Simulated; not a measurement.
A series of calculations on Zn₇S₈ and related structures

**1. Relaxation**

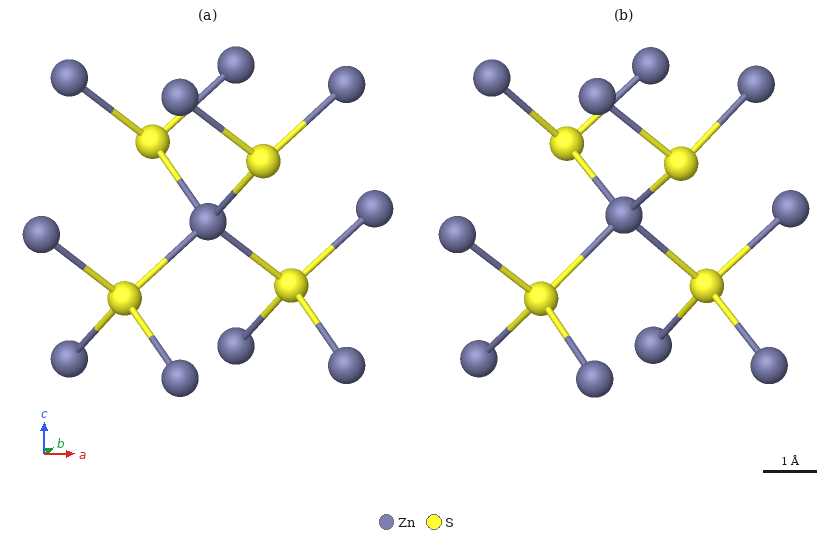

The structure of a defect cell of composition Zn₇S₈ (cell charge −2) before (left) and after (right) a relaxation, at one scale.

Style: ball-and-stick. Shown: the atoms within 4.2 Å of the atom that moves most (axes of the conventional cell (4 times the calculation's cell)), slightly off an axis. Lengths and directions refer to the drawn axes.

Case: Zn on a Zn site beside a Zn vacancy, charge -2, atoms relaxed.

Theory: DFT r2SCAN, scalar-relativistic, plane waves, PAW. Set-up: plane-wave cutoff 500 eV; k-point mesh 2 × 2 × 2; occupations gaussian; smearing width 0.02 eV; no spin polarisation; atoms relaxed in a fixed cell; force threshold 0.02 eV/Å; at most 60 steps.

> Summarise the run.

The largest moves, 0.13 Å, are those of Zn atoms. Largest moves by element: Zn 0.13 Å, S 0.07 Å. The cell doesn't change. Near-neighbour distances that change, for instance: S–Zn 2.333 → 2.405 Å, S–Zn 2.333 → 2.292 Å, S–Zn 2.333 → 2.346 Å. Among the angles between lasting bonds that change: S–Zn–S 109.5° → 118.1°, S–Zn–S 109.5° → 104.0°, Zn–S–Zn 109.5° → 104.8°. Over 3 accepted moves (4 points after the start) the energy falls by 0.424 eV per cell of the calculation. Largest force component: 1 eV/Å at the start, 0.003 eV/Å at the end. 1 step only repeated the SCF at the same geometry.

Limits of the set-up: the periodic images lie only 7.6 Å apart, so the values are limited by the cell's size; the cell is charged, on a uniform background, and energies carry no finite-size correction.

**2. Relaxation**

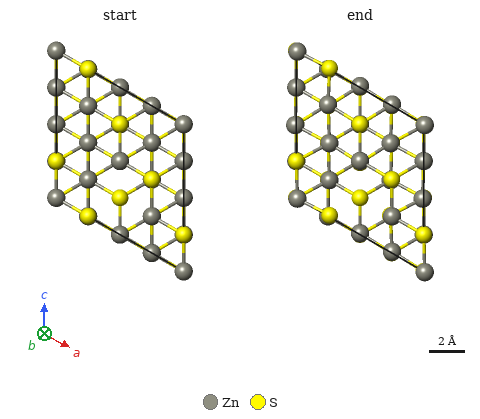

The structure of a defect cell of composition Zn$_{15}$S$_{16}$ (cell charge −2) before (left) and after (right) a relaxation, at one scale.

Style: ball-and-stick. Shown: the cell of the calculation, along the b axis.

Case: Zn on a Zn site beside a Zn vacancy, charge -2, atoms relaxed.

Method: DFT LDA, scalar-relativistic, plane waves, PAW.

Input file:
```yaml
crystal:
  lattice:
    - [-5.296847857, 5.296847857, 5.296847857]
    - [5.296847857, -5.296847857, 5.296847857]
    - [5.296847857, 5.296847857, -5.296847857]
  atoms:
    - { symbol: Zn, position: [0.5, 0.0, 0.5] }
    - { symbol: Zn, position: [0.5, 0.5, 0.0] }
    - { symbol: Zn, position: [0.75, 0.75, 0.5] }
    - { symbol: Zn, position: [0.5, 0.75, 0.75] }
    - { symbol: Zn, position: [0.75, 0.0, 0.25] }
    - { symbol: Zn, position: [0.75, 0.25, 0.0] }
    - { symbol: Zn, position: [0.0, 0.5, 0.5] }
    - { symbol: Zn, position: [0.75, 0.5, 0.75] }
    - { symbol: Zn, position: [0.0, 0.75, 0.25] }
    - { symbol: Zn, position: [0.0, 0.0, 0.0] }
    - { symbol: Zn, position: [0.25, 0.25, 0.5] }
    - { symbol: Zn, position: [0.0, 0.25, 0.75] }
    - { symbol: Zn, position: [0.25, 0.5, 0.25] }
    - { symbol: Zn, position: [0.25, 0.75, 0.0] }
    - { symbol: Zn, position: [0.25, 0.0, 0.75] }
    - { symbol: S, position: [0.75, 1.0, 0.5] }
    - { symbol: S, position: [0.75, 0.25, 0.25] }
    - { symbol: S, position: [0.75, 0.5, 1.0] }
    - { symbol: S, position: [1.0, 0.75, 0.5] }
    - { symbol: S, position: [0.75, 0.75, 0.75] }
    - { symbol: S, position: [1.0, 1.0, 0.25] }
    - { symbol: S, position: [1.0, 0.25, 1.0] }
    - { symbol: S, position: [0.25, 0.5, 0.5] }
    - { symbol: S, position: [0.0, 0.5, 0.75] }
    - { symbol: S, position: [0.25, 0.75, 0.25] }
    - { symbol: S, position: [0.25, 1.0, 1.0] }
    - { symbol: S, position: [0.5, 0.25, 0.5] }
    - { symbol: S, position: [0.25, 0.25, 0.75] }
    - { symbol: S, position: [0.5, 0.5, 0.25] }
    - { symbol: S, position: [0.5, 0.75, 1.0] }
    - { symbol: S, position: [0.5, 0.0, 0.75] }
total_charge: -2
basis:
  ecutwfc: 420
  xc_grid: 2
kpoints:
  mp_grid: { grid: [2, 2, 2], shift: [0.5, 0.5, 0.5] }
hamiltonian:
  xc: lda
scf:
  occupations: { method: gaussian, width: 0.02 }
output:
  forces: true
  stress: false
  eigenvalues: true
  write_density: true
  write_potential: true
  elf: true
  volumetric_format: npy
relax:
  adjacent_minimum: "off"
  f_tol: 0.02
  max_steps: 60
```

Run as
```bash
dft run input.yaml --threads 8 --pin off --max-ram 20480MiB --backend cpu --events-out ev --progress --plain --runs-dir out
```

Describe what moved and what it gained.

Answer. After 3 geometry steps the energy has fallen by 0.293 eV per cell of the calculation. Largest force component: 0.39 eV/Å at the start, 0.011 eV/Å at the end. The largest moves, 0.10 Å, are those of S17, S26, S27 and S29. S26 goes along [1 1 1]. By element the largest moves are S 0.10 Å, Zn 0.09 Å. The lattice vectors keep their values. Among the contacts that change: Zn10–S26 2.294 → 2.246 Å, Zn10–S20 2.294 → 2.317 Å. Bond angles that change, for instance: S27–Zn11–S28 109.5° → 114.2°, Zn1–S27–Zn8 109.5° → 106.5°, S21–Zn11–S23 109.5° → 107.0°.

Limits of the set-up: the cell is charged, on a uniform background, and energies carry no finite-size correction.

**3. Defect**

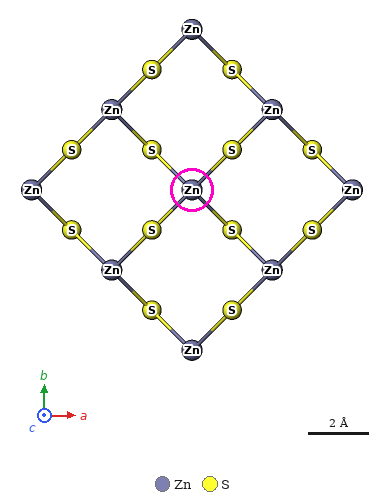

Perfect ZnS. The picture is a ball-and-stick view of the atoms within 5.4 Å of one point, in a slice 5.0 Å thick across the line of sight, seen along the c axis.

Method: DFT r2SCAN, scalar-relativistic, plane waves, PAW. Settings: plane-wave cutoff 500 eV; k-point mesh 2 × 2 × 2; occupations gaussian; smearing width 0.01 eV; mesh shifted by (0.5, 0.5, 0.5); collinear spin. The cell is small and the k-mesh coarse, so the numbers are rough. The axes drawn are those of the host's conventional cell.

A zinc atom is taken out (a vacancy) at the ringed place, in charge state 0. The supercell has 32 sites, and the atoms are relaxed at the host's cell.

Q: How do the neighbours respond?

A: Around the empty Zn site the host had 4 S at 2.33 Å; after relaxation the nearest atoms are 4 S at 2.32 to 2.33 Å. Of the host's atoms, a zinc atom moves furthest from its site, by 0.05 Å.

The relaxed defect, seen from the same direction:

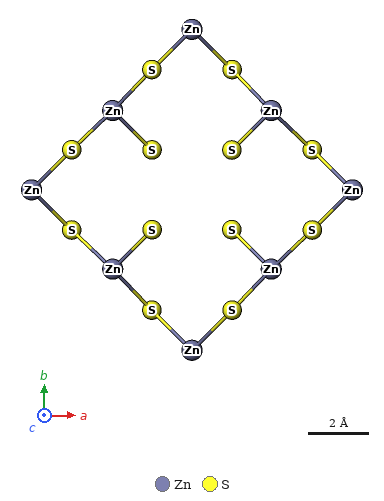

**4. Path**

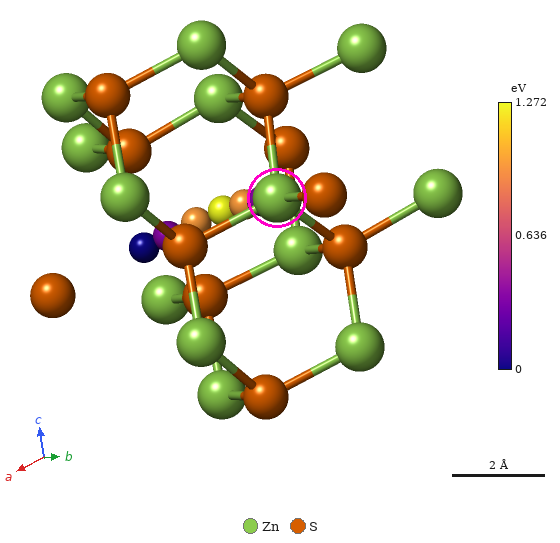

A nudged-elastic-band calculation for a defect cell of composition Zn₁₅S₁₆ (cell charge −2) (31 atoms in the cell). Images are numbered from 0 (start) to 6 (end). The start is drawn whole; smaller spheres mark the moving atoms (Zn) in the later images, joined by lines and coloured by the energy of the image relative to the start. Style: ball-and-stick. Shown: the atoms within 4.8 Å of the middle of the path, from a free direction. The moving atom is ringed, with any periodic copies. Bonds to atoms that aren't drawn are left out.

These are results of DFT PBEsol, scalar-relativistic, plane waves, PAW, not measurements. Set-up: plane-wave cutoff 420 eV; k-point mesh 2 × 2 × 2; Gaussian smearing 0.02 eV; 5 movable images; climbing image.

**Describe the path and its energy.**

A Zn atom travels furthest, 3.67 Å from end to end, along [1 −1 0], on a path that bends up to 0.66 Å away from the straight line. At the highest image its nearest neighbour (S) is 2.21 Å away, against 2.27 Å at the start, and the surrounding atoms stand up to 0.32 Å off the mean of their end positions. The barrier is about 1.27 eV in both directions, with image 3 at the top; the ends have the same energy. The band converged in 9 iterations. The largest component of the band force went from 110 to 0.031 eV/Å. The climbing image converged on the top of the path. Its curvatures weren't checked.

Limits of the set-up: the cell is charged, on a uniform background, and energies carry no finite-size correction.

Wall-clock times, where recorded: LDA relaxation (31 atoms), 62 s; r2SCAN single point (32 atoms), 62 s; r2SCAN relaxation (2 runs, 15 to 31 atoms), 71 s to 13 min each; PBEsol path search (31 atoms), 11 min. They ran on 8 threads of Intel Xeon at 2.1 GHz (Emerald Rapids). The times give a sense of scale, and aren't a controlled comparison. The machines were shared, and the program was a development build.
